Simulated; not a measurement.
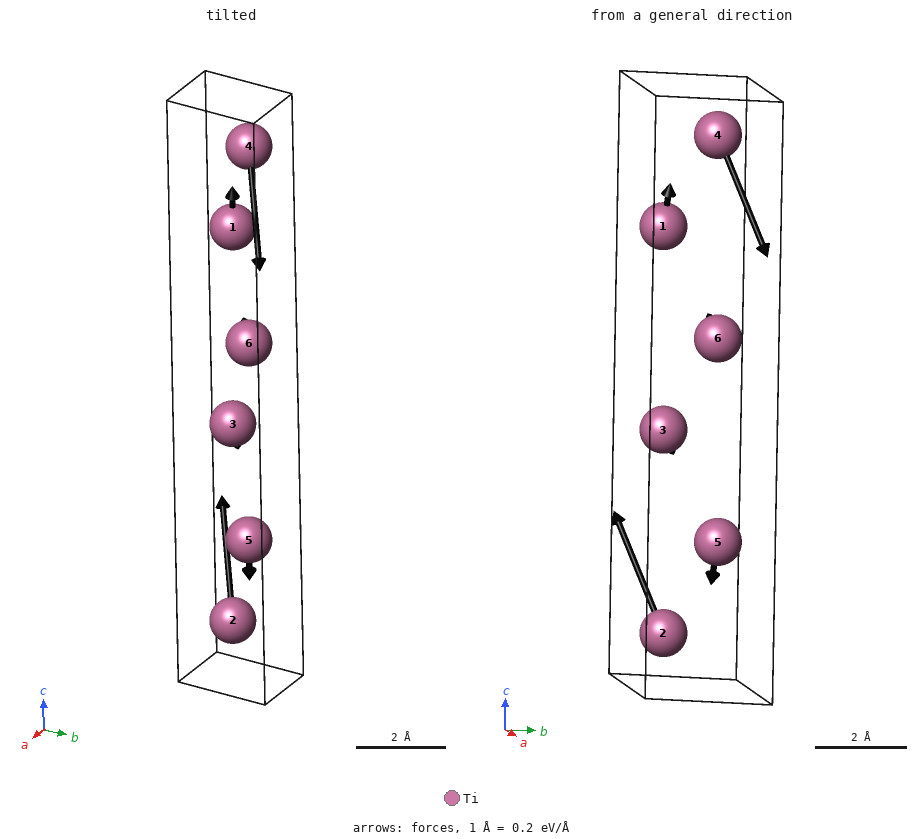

The image is a spheres-only drawing of a crystal, viewed slightly off an axis and from a general direction. The edges of the simulation cell are marked. The arrows are the computed forces on the atoms.

System: Ti. Run with an electronic-structure code, DFT PBEsol, scalar-relativistic, plane waves, PAW and these settings: a basis cut at 420 eV, a 23×23×5 mesh of k-points, Gaussian smearing of 0.15 eV, no spin polarisation.

Question: Does the picture show a structure at its energy minimum?

Answer: No. The atoms still feel forces of up to about 0.5 eV/Å, far above a usual threshold of 0.01 to 0.03 eV/Å.

Question: Which atom feels the largest force?

Answer: Ti2 and Ti4, about 0.5 eV/Å.

Its origin is a structure as deposited in the Crystallography Open Database. The cell was then strained or its atoms displaced on purpose. It was the input of a calculation with the program.

The PBEsol single point behind this (6 atoms in its input) needed 2.4 min (wall time) on 2 threads of Intel Xeon Platinum 8259CL (Skylake/Cascade Lake), with a peak memory of 3.4 GiB. The host was shared with other jobs. The program was a development build.
